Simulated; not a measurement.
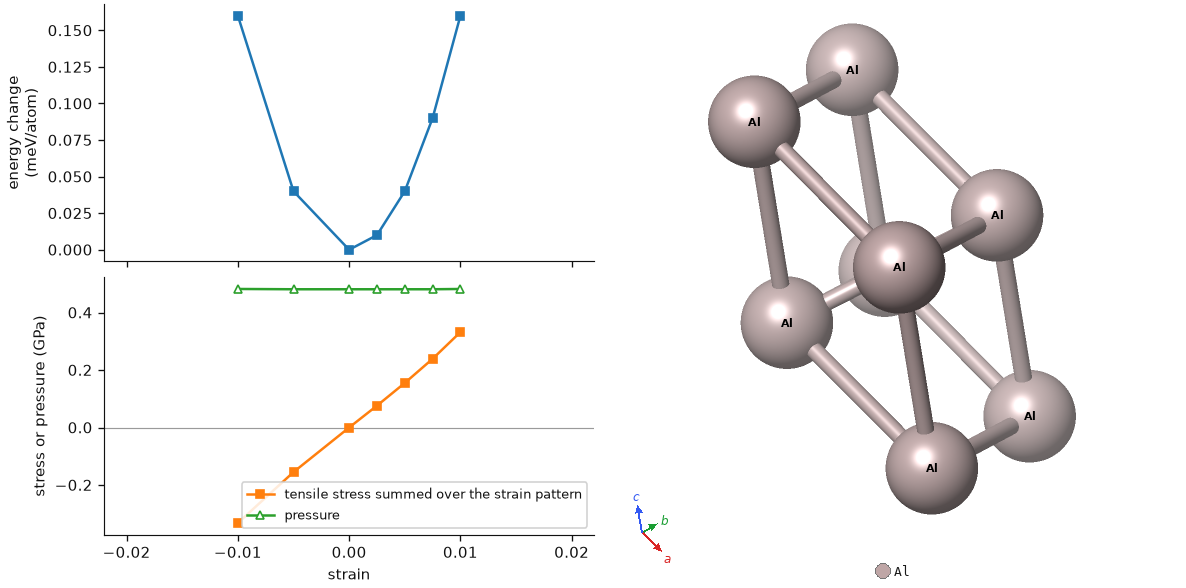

Plotted: energy change, tensile stress summed over the strain pattern and pressure against strain for Al, space group Im-3m (No. 229). The cell is drawn beside the plot.

Structure:
```yaml
crystal:
  lattice:
    - [-1.59122, 1.59122, 1.59122]
    - [1.59122, -1.59122, 1.59122]
    - [1.59122, 1.59122, -1.59122]
  atoms:
    - { symbol: Al, position: [0.00000, 0.00000, 0.00000] }
```

Calculation: homogeneous strain of a crystal along one Voigt pattern with engineering shear, fractional coordinates fixed, by plane-wave density functional theory with PAW datasets, free energies less that of the undisturbed cell, pressure positive in compression; scalar-relativistic. Level: r2SCAN, no spin polarisation.

- wave cutoff: 500 eV
- k mesh: 20×20×20
- occupations: Gaussian
- smearing width: 0.15 eV
- k shift: (0, 0, 0) (mesh steps)
- start: as given
- strain pattern: (0, 0, 0, 1, 0, 0) (xx yy zz yz xz xy with engineering shear)

The points at strain −0.015, −0.005, 0.01 and 0.02 follow from computed ones by symmetry.

The points at strain −0.0200, −0.0150, 0.0125, 0.0150, 0.0175 and 0.0200 are left out of the plot. What values does the calculation give there?

```
 strain  energy change (meV/atom)  tensile stress summed over the strain pattern (GPa)  pressure (GPa)
-0.0200                      0.73                                               -0.825           0.492
-0.0150                      0.38                                               -0.550           0.485
 0.0125                      0.26                                                0.435           0.483
 0.0150                      0.38                                                0.550           0.485
 0.0175                      0.54                                                0.680           0.488
 0.0200                      0.73                                                0.825           0.492
```

Limits of the calculation: reference crystal is not relaxed.

Run times: 9 of the runs behind this (r2SCAN single point) took 4.4 to 24 s of wall time each (median 17 s), on one thread of Arm Neoverse V1 or Intel Xeon Platinum 8488C (Sapphire Rapids). Launch command: `dft run input.yaml --threads 1 --pin off --max-ram 2560MiB --backend cpu --events-out ev --progress --plain --runs-dir out`. The hosts were shared, so the times are rough. The program was a development build.
